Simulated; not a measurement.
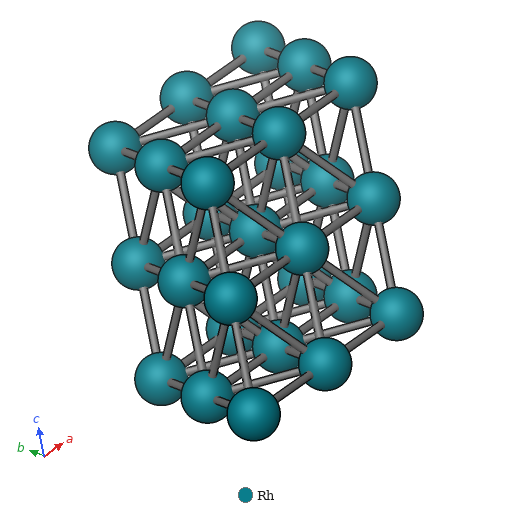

System: Rh, space group Fm-3m (No. 225). The picture shows the cell.

Structure:
```xyz
8
Lattice="0.0000 3.8031 -3.8031 3.8031 3.8031 0.0000 3.8031 0.0000 -3.8031" Properties=species:S:1:pos:R:3 pbc="T T T"
Rh    1.9016    1.9016   -3.8031
Rh    3.8031    3.8031   -3.8031
Rh    1.9016    0.0000   -1.9016
Rh    3.8031    1.9016   -1.9016
Rh    0.0000    1.9016   -1.9016
Rh    1.9016    3.8031   -1.9016
Rh    0.0000    0.0000    0.0000
Rh    1.9016    1.9016    0.0000
```

How it was computed, with an electronic-structure code: one atom of a crystal moved along a line, all else fixed, by plane-wave density functional theory with PAW datasets, free energies less that of the undisturbed cell, pressure positive in compression; scalar-relativistic. Level: PBEsol, no spin polarisation.

- wave cutoff: 420 eV
- k mesh: 12×12×12
- occupations: Gaussian
- smearing width: 0.15 eV
- k shift: (0, 0, 0) (mesh steps)
- start: as given
- moved atom: 1
- direction: (−0.7071, −0.7071, 0) (Cartesian unit vector)

The points at displacement −0.4, 0.2 and 0.6 follow from computed ones by symmetry.

Predict the energy change, force along the direction (sum over moved atoms) and pressure against displacement. The displacement takes the values −0.6, −0.4, −0.2, 0.0, 0.1, 0.2, 0.3, 0.4, 0.5, 0.6 Å.

The energy rises on both sides of the starting structure, which is therefore the lowest of these points. The energy change is 2.78 eV/cell at displacement −0.6 Å and 2.78 eV/cell at 0.6 Å; the lowest computed point is at displacement 0.0 Å (0.00 eV/cell). The force along the direction (sum over moved atoms) falls from 11.7 eV/Å at displacement −0.6 Å to −11.7 eV/Å at 0.6 Å, and changes sign near 0.0 Å. The pressure goes from 9.7 GPa at displacement −0.6 Å to 9.7 GPa at 0.6 Å, not monotonically, with a low of −5.1 GPa at 0.0 Å, and changes sign near −0.4 Å and 0.4 Å. The harmonic force constant k (E = k x²/2 near the start) is 11.6 eV/Å².

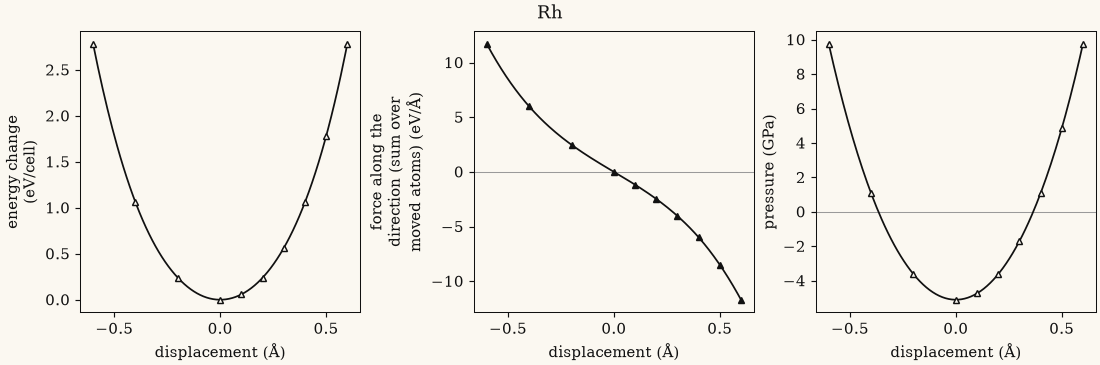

Keep in mind: reference crystal is not relaxed.

Timing: 7 of the runs behind this (PBEsol single point; inputs of 8 atoms) took 25 s to 2.1 min of wall time each (median 1.9 min), on 2 threads of Arm Neoverse V2. Launch command: `dft run input.yaml --threads 2 --pin off --max-ram 5120MiB --backend cpu --events-out ev --progress --plain --runs-dir out`. The hosts were shared, and the program was a development build.
